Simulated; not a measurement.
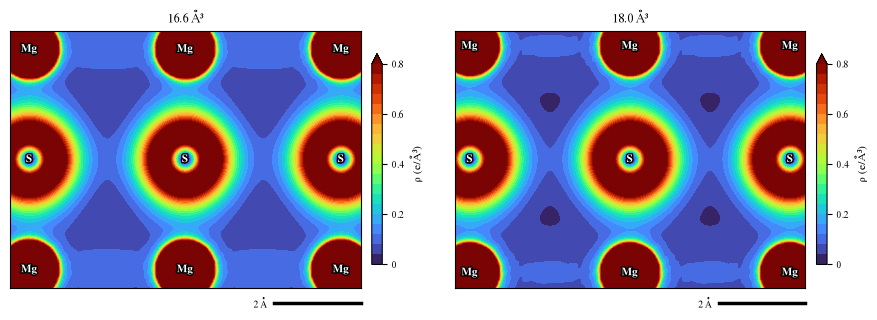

MgS. The valence pseudo-density of cells scaled evenly to different volumes (given per atom above each panel), on the (101̄) plane of each (indices in the axes of the cell below), at one length scale and on one colour scale.

Computed with Kohn-Sham DFT of a periodic cell, HSE06, built-in PAW.

Core electrons are frozen (PAW), and the valence fields are smoothed inside the atomic spheres.

The largest cell:

```cif
data_structure
_symmetry_space_group_name_H-M 'P 1'
_symmetry_Int_Tables_number 1
_cell_length_a 3.7037
_cell_length_b 3.7037
_cell_length_c 3.7037
_cell_angle_alpha 60.000
_cell_angle_beta 60.000
_cell_angle_gamma 60.000
_cell_volume 35.92
loop_
_atom_site_label
_atom_site_type_symbol
_atom_site_fract_x
_atom_site_fract_y
_atom_site_fract_z
_atom_site_occupancy
S1 S 0.50000 0.50000 0.50000 1
Mg1 Mg 0.00000 0.00000 0.00000 1
```

| volume (Å³/atom) | Mg–S contact in the plane (Å) | ρ at its midpoint (e/Å³) | pressure (GPa) | gap on the mesh (eV) | 
| --- | --- | --- | --- | --- |
| 16.55 | 2.549 | 0.297 | 5.1 | 3.95 | 
| 17.26 | 2.584 | ? | ? | ? | 
| 17.96 | 2.619 | 0.266 | −1.9 | 3.76 | 

### What values belong in the row with question marks?

Over the known rows ln ρ falls by 1.57 per Å of Mg–S distance (the line through the two), which gives 0.281 e/Å³ at 2.584 Å; the calculation gives 0.281 e/Å³. For the pressure, a straight line in volume between the neighbouring rows gives 1.6 GPa; the calculation gives 1.2, lower because pressure rises ever faster on compression. For the gap on the mesh, a straight line in volume between the neighbouring rows gives 3.85 eV; the calculation gives 3.85.

Timing: 3 timed runs behind this (HSE06 single point; inputs of 2 atoms) took 17 to 20 s of wall time each, on one NVIDIA H100 GPU, with 2 threads of AMD EPYC 7R13 (Zen 3). The hosts were shared with other jobs. The program was a development build.
